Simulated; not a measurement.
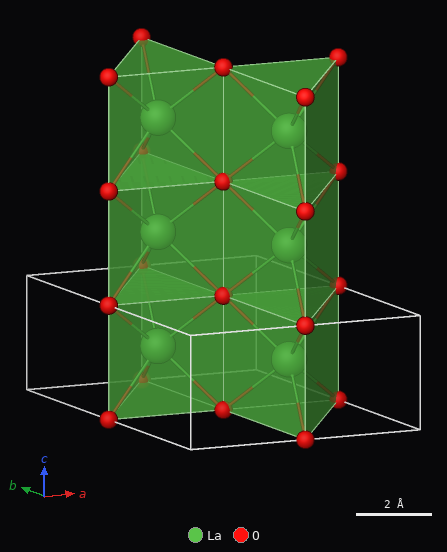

The starting point is solid La2O3 (built on the La2O3-type type). The picture is a polyhedral view of the cell of the calculation, repeated 1 × 1 × 3 with one cell outlined, seen from a free direction.

All numbers below come from DFT PBE, spin-orbit coupling, plane waves, PAW. Set-up: plane-wave cutoff 420 eV; k-point mesh 4 × 4 × 8; occupations gaussian; smearing width 0.05 eV; spin-orbit.

Now this is done to it. The cell is strained by −2.0 % along a and none across it (volume −2.0 %), the atoms keeping their fractional coordinates. No relaxation follows.

Input file:
```yaml
crystal:
  lattice:
    - [6.243901246, 0.0, 0.0]
    - [-3.121950623, 5.5177317324, 0.0]
    - [0.0, 0.0, 3.2866216661]
  atoms:
    - { symbol: La, position: [0.3333333333, 0.6666666667, 0.4997241666] }
    - { symbol: La, position: [0.6666666667, 0.3333333333, 0.5002758334] }
    - { symbol: O, position: [0.5, 0.5, 0.0] }
    - { symbol: O, position: [0.5, 0.0, 0.0] }
    - { symbol: O, position: [0.0, 0.5, 0.0] }
basis:
  ecutwfc: 420
  ecutrho_ratio: 4
kpoints:
  mp_grid: { grid: [4, 4, 8] }
hamiltonian:
  xc: pbe
scf:
  occupations: { method: gaussian, width: 0.05 }
output:
  forces: true
  stress: true
  eigenvalues: true
  populations: true
  hubbard: { sites: [{ species: La, l: f }] }
magnetization:
  noncollinear: true
  spin_orbit: true
```

Command:
```bash
dft run input.yaml --threads 4 --pin off --max-ram 8192MiB --backend cpu --events-out ev --progress --plain --runs-dir out
```

Question: What does the calculation give for the changed structure?

Answer: The energy rises by 4.0 meV per atom. The pressure goes from 0.0 to 1.6 GPa. The principal stresses (compression positive) are 2.8 GPa along a and 1.0 GPa across it. The largest forces, 0.28 eV/Å, act on La1 and La2; on La1 it points along [1 2 0]. Near-neighbour distances before and after: La–O 2.466 → 2.445 to 2.467 Å. The space group (tolerance 0.01 Å) goes from P6/mmm (No. 191) to Cmmm (No. 65).

The changed structure in the same view:

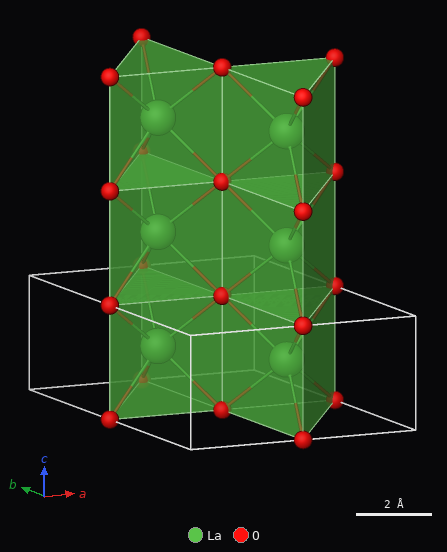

Wall-clock times with 5 atoms in the input: PBE single point with spin-orbit coupling, 16 s; PBE fixed-volume relaxation with spin-orbit coupling, 37 s. They ran on 4 threads of AMD EPYC 7R43 (Zen 3). Each time covers all that its run computed. The hosts were shared, so the times are rough. The program was a development build.
